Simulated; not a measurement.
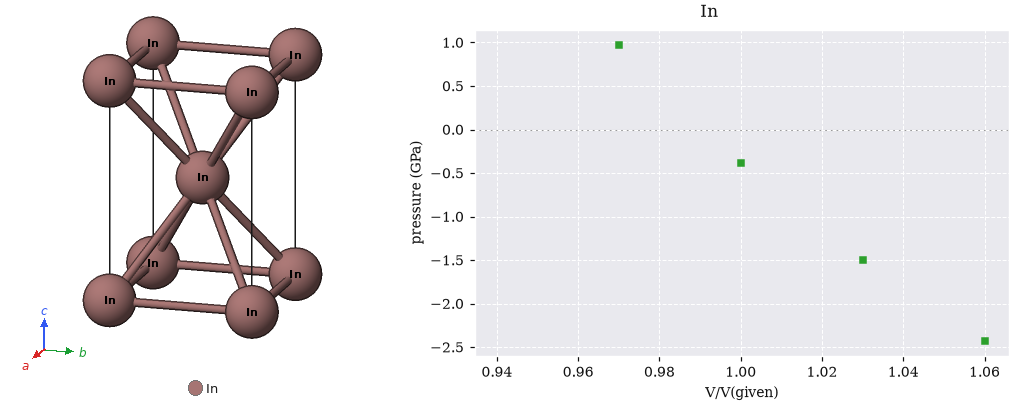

The plot gives the computed pressure against V/V(given) for In, space group I4/mmm (No. 139). The conventional cell is drawn beside the plot.

The given structure:
```
CELL_PARAMETERS angstrom
-1.62974 1.62974 2.49290
1.62974 -1.62974 2.49290
1.62974 1.62974 -2.49290
ATOMIC_POSITIONS crystal
In 0.00000 0.00000 0.00000
```

Method: periodic Kohn-Sham DFT of a crystal at fixed atoms, scaled to the stated factor times the given cell; pressure positive in compression. Level: r2SCAN.

- method: all-electron LAPW
- relativity: scalar
- k mesh: 14×14×14
- occupations: Fermi–Dirac
- smearing width: 0.03 eV
- basis error target: 1 (meV/atom)
- nucleus: Gaussian

V(given) is 26.48 Å³/atom.

The point at V/V(given) 0.941 is left out of the plot. What does the calculation give there?

```tsv
V/V(given)	pressure (GPa)
0.941	2.576
```

Caveats: the atomic fractions, and in a volume scan the shape, are frozen while scaling, which makes layered, chain and framework solids too stiff.

Run times: 5 timed runs behind this needed 20 to 23 s of wall time each (median 20 s), on one thread of Arm Neoverse V1. Launch command: `dft run input.yaml --threads 1 --pin off --max-ram 2048MiB --backend cpu --events-out ev --progress --plain --runs-dir out`. The hosts were shared, and the program was a development build.
